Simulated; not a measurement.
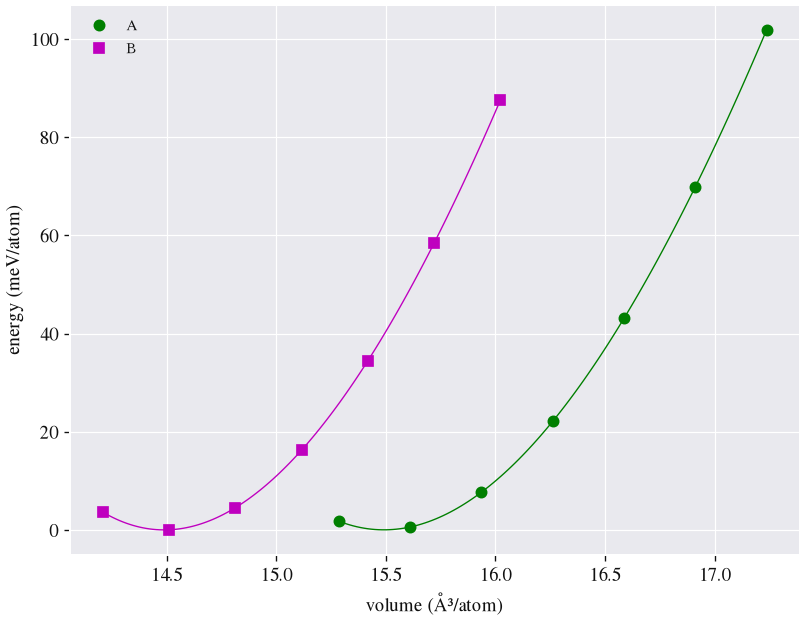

The figure compares two calculations of the energy against volume, each curve from its own zero. The first is for TiRh, space group Pm-3m (No. 221).

The cell holds 2 atoms.

How it was computed, with an electronic-structure code: all-electron LAPW DFT, no spin polarisation; energies at scaled volumes of the given cell, shape and fractions fixed, counted from the fit's minimum, third-order Birch-Murnaghan fit. Level: PBEsol.

- k mesh: 9×9×9
- occupations: Fermi–Dirac
- smearing width: 0.05 eV
- potentials: all electron LAPW, scalar relativistic
- program settings: basis error eV/atom 0.001

In the second, Rh is replaced by Pt on all its sites, which gives TiPt in the same structure. The second calculation uses k mesh 8×8×8.

> Which of A and B is the second calculation, and what did the change do?

A. The equilibrium volume rises from 14.49 to 15.49 Å³/atom (+6.9 %) and the bulk modulus falls from 207 to 202 GPa (−2.4 %).

For TiPt, limits of the calculation: spin-orbit coupling left out, heavy elements.

V0 and the bulk modulus come from third-order Birch–Murnaghan fits.

Run times: of two timed runs behind this (PBEsol equation of state; inputs of 2 atoms), the shorter needed 48 s of wall time and the longer 3.6 min, on one thread of AMD EPYC 7R43 (Zen 3) or Intel Xeon at 2.5 GHz (Skylake/Cascade Lake). The hosts were shared, and the program was a development build.
